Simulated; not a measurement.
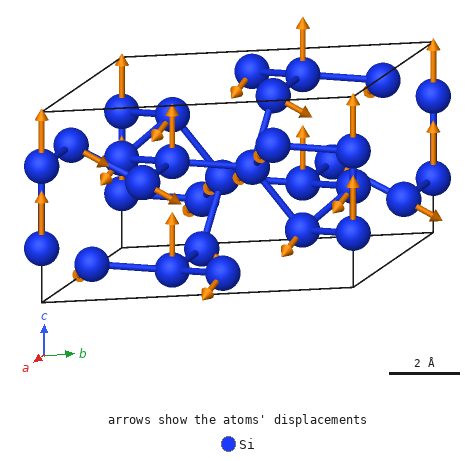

Lattice vibrations of crystalline Si, at the zone centre. The optical levels lie at 123, 154, 157 (×2), 159 (×2), 182, 337, 366 (×2), 375, 387 (×2), 408, 420, 421 (×2), 483 (×2), 486 (×2) cm⁻¹. One mode is drawn. Displacements are drawn as orange arrows; their common scale and sign are arbitrary. Style: ball-and-stick. Shown: the conventional cell (3 times the calculation's cell), slightly off an axis. Lengths and directions refer to the drawn axes.

These are results of DFT LDA, scalar-relativistic, plane waves, PAW, not measurements. (plane-wave cutoff 420 eV; k-point mesh 12 × 12 × 12; occupations gaussian; smearing width 0.15 eV; no spin polarisation)

### Which of these frequencies is the drawn mode's?

The level at 123 cm⁻¹. This is the A_u mode, the lowest optical level, infrared-active by symmetry. It mainly bends the Si–Si bonds. In this calculation the crystal has no gap, so free carriers would screen its infrared response.

Timing: the LDA phonon run behind this took 6.6 min (wall time) on 2 threads of virtual AMD Turin (Zen 5), with a peak memory of 2.7 GiB. The host was shared, so the time is rough. The program was a development build.
